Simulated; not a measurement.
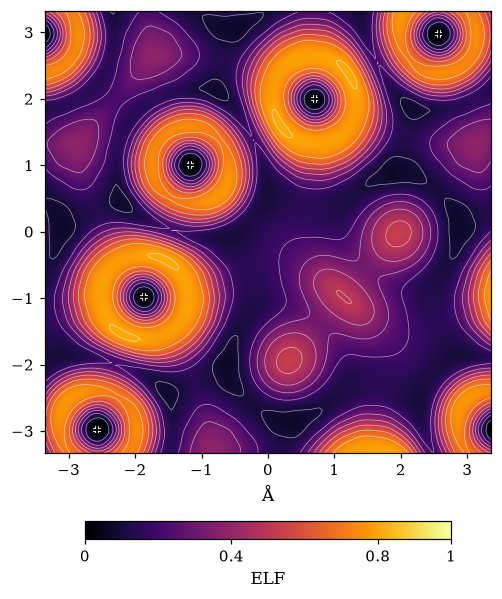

The electron localisation function on a plane through atoms (crosses mark nuclei in the plane).

Method: DFT PBE, scalar-relativistic, plane waves, PAW.

Candidates:
A. Mo, a = 6.28 Å, b = 6.28 Å, c = 6.28 Å, α = 90.00°, β = 90.00°, γ = 90.00°. Space group I4mm; changed on purpose from its base cell (atom 1 (Mo) moved +0.080 A along Cartesian [1 0 0]); not relaxed (largest force 1.0 eV/Å); computed pressure about 5 GPa in this cell; computed without spin polarisation.
B. GaN, a = 3.22 Å, b = 3.22 Å, c = 5.24 Å, α = 90.00°, β = 90.00°, γ = 120.00°. Space group P6₃mc; a cell that goes back to a database of computed crystals (as listed there, or changed since), not necessarily the ambient phase.
C. Ta5N4 (cell with a defect), a = 6.02 Å, b = 6.02 Å, c = 6.02 Å, α = 98.43°, β = 98.43°, γ = 98.43°. 

Question: Which system is this?

Answer: Candidate C: Ta5N4 on the (001) plane of the calculation cell, which holds Ta and N. Ta–N (2.11 Å): the ELF peaks at about 0.80 in the valence shell of N, 0.6 Å from its nucleus, and is about 0.20 at the midpoint; no shared electron pair shows on this line.

Wall times: PBE single point (8 atoms), 40 s on 2 threads of virtual AMD Turin (Zen 5); PBE cell relaxation (4 atoms), 63 s on one thread of Arm Neoverse V1; PBE relaxation (18 atoms), 4 min on 4 threads of virtual AMD Turin (Zen 5). Each time covers all that its run computed. The hosts were shared, so the times are rough. The program was a development build.
